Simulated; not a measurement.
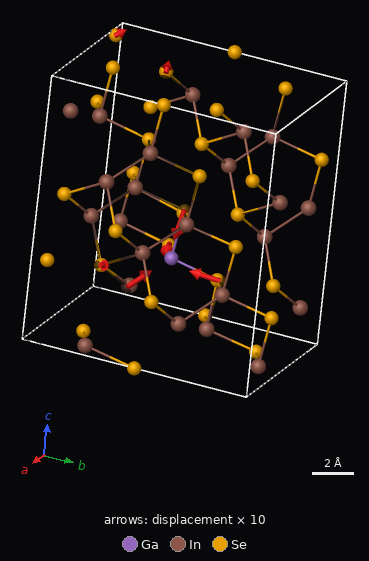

A relaxation of a defect cell of composition In23GaSe24. The starting structure is drawn faded, the final one solid; red arrows show the displacements, magnified 10 times.

The picture is a ball-and-stick view of the cell of the calculation (origin shifted), seen slightly off an axis.

Case: Ga on a In site (a), charge +0, atoms relaxed at the host's cell.

Theory: DFT PBE+D3(BJ), scalar-relativistic, plane waves, PAW. (plane-wave cutoff 420 eV; k-point mesh 2 × 2 × 2; occupations gaussian; smearing width 0.02 eV; mesh shifted by (0.5, 0.5, 0.5); no spin polarisation; atoms relaxed in a fixed cell; force threshold 0.025 eV/Å; at most 45 steps)

What happened in the run?

A Se atom moves most: 0.17 Å along [−2 −1 −3]. Largest moves by element: Se 0.17 Å, In 0.16 Å, Ga 0.01 Å. The cell stays as it was. Some distances before and after: Ga–Se 2.661 → 2.493 Å, In–Se 2.661 → 2.680 Å, In–In 2.793 → 2.797 Å. Among the angles between lasting bonds that change: Ga–Se–In 98.6° → 102.4°, Se–In–Se 98.7° → 95.5°, Se–In–Se 98.6° → 101.7°. The energy falls by 0.277 eV per cell of the calculation in 4 geometry steps. Largest force component: 0.72 eV/Å at the start, 0.015 eV/Å at the end.

The PBE+D3(BJ) relaxation behind this (48 atoms in its input) took 5.1 min (wall time) on 4 threads of Intel Xeon 6975P-C (Granite Rapids), with a peak memory of 5.9 GiB. The command was `dft run input.yaml --threads 4 --pin off --max-ram 10240MiB --backend cpu --events-out ev --progress --plain --runs-dir out`. The machine was shared with other jobs. The program was a development build.
